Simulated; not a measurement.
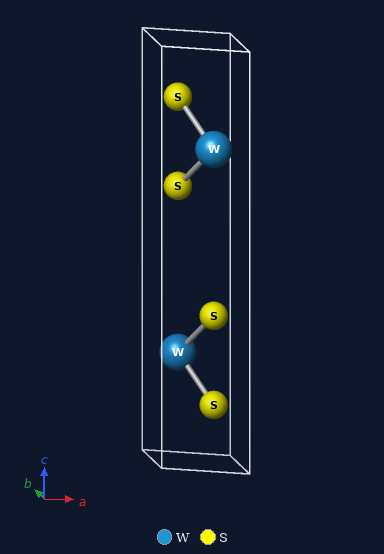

An orthographic ball-and-stick view of the structure, slightly off an axis. The edges of the conventional unit cell are marked.

Sticks join S–W up to 3.05 Å (cut-off distances).

What ratio of elements does the structure have?

Answer. WS₂. The cell holds 2 W, 4 S, counting shared atoms by their share.

Lattice type?

Answer. Primitive hexagonal.

Identify the structure type.

Answer. 2H molybdenite (MoS₂) type.

How far does the bonding extend?

Answer. The contacts within bonding distance build WS2 layers parallel to (001).

The cell started as a structure listed in the Materials Project. Earlier steps of the study may have refined or changed the cell and positions. It went into a calculation with the program.

A run of the calculation behind this (6 atoms in its input, 3 SCF iterations) took 17 s of wall time on one thread of Arm Neoverse V2, with a peak memory of 0.41 GiB. The host was shared with other jobs. The program was a development build.
